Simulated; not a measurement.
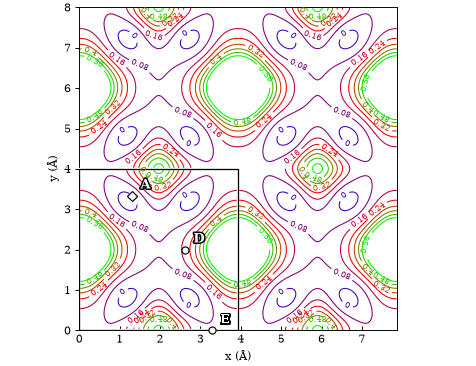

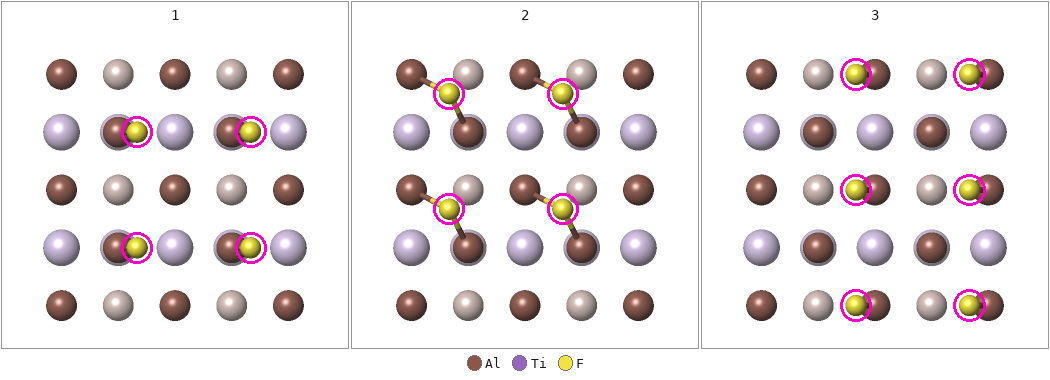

F on a TiAl₂(010) slab cut from the Cmmm phase (8 atoms of substrate and one adsorbate in a 1 × 1 cell). 
- One F atom a 1 × 1 cell is placed over a mesh of places on the rigid (0 1 0) surface, and only its height is relaxed.
- Places are given modulo a cell vector. The map is drawn in real space over the plane of the surface.
- The grid has 6 × 6 points.
- All energies are given in eV relative to the lowest grid point.
- With one adsorbate in each 1 × 1 cell, its nearest image is 3.9 Å away, so neighbouring adsorbates interact.
- All numbers below come from DFT PBE, scalar-relativistic, plane waves, PAW.

Drawn: contour lines labelled in eV (none above 0.56), the outline of one cell of the 2 × 2 shown, lettered points. Between grid points the surface is interpolated. The numbered pictures are the structures at these points, in random order. Rings mark the moved atoms.

Which structure belongs to which point?

Answer. A is structure 2: (2/6, 5/6) of the cell vectors [nearest 2 Al at 1.96 Å], 0.00 eV; D is structure 1: (4/6, 3/6) of the cell vectors [nearest 1 Al at 1.73 Å], 0.19 eV; E is structure 3: (5/6, 0/6) of the cell vectors [nearest 1 Al at 1.72 Å], 0.09 eV.
